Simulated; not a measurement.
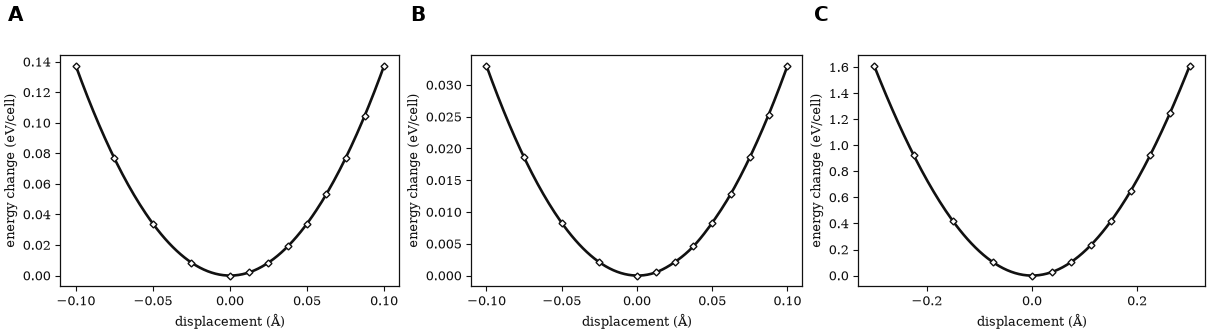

Each panel shows the energy change against displacement for one of these solids: Al₂O₃, P-6m2 (No. 187), 13.2 Å³/atom, moved element O, direction [0.0, 0.0, 1.0]; NiO₂, P-3m1 (No. 164), 10.9 Å³/atom, moved element Ni, direction [0.0, -0.86493, 0.5019]; TiAl, Pm-3m (No. 221), 15.7 Å³/atom, moved element Al, direction [-1.0, 0.0, 0.0].

How it was computed, with an electronic-structure code: all atoms of one element of a crystal moved along a line, all else fixed, by plane-wave density functional theory with PAW datasets, free energies less that of the undisturbed cell, pressure positive in compression; scalar-relativistic. Level: PBEsol, no spin polarisation.

Question: Match the panels to the solids.

Answer: A is NiO₂ (energy change from 0.0000 eV/cell to 0.1373 eV/cell); B is TiAl (energy change from 0.0000 eV/cell to 0.0330 eV/cell); C is Al₂O₃ (energy change from 0.00 eV/cell to 1.61 eV/cell).

For NiO₂, limits of the calculation: run without spin, though Ni often carries a moment.

Run times: 27 of the runs behind this (PBEsol single point; inputs of 2 to 5 atoms) took 2.5 to 12 s of wall time each (median 7.7 s), on one thread of various AMD EPYC and Intel Xeon processors. The hosts were shared with other jobs. The program was a development build.
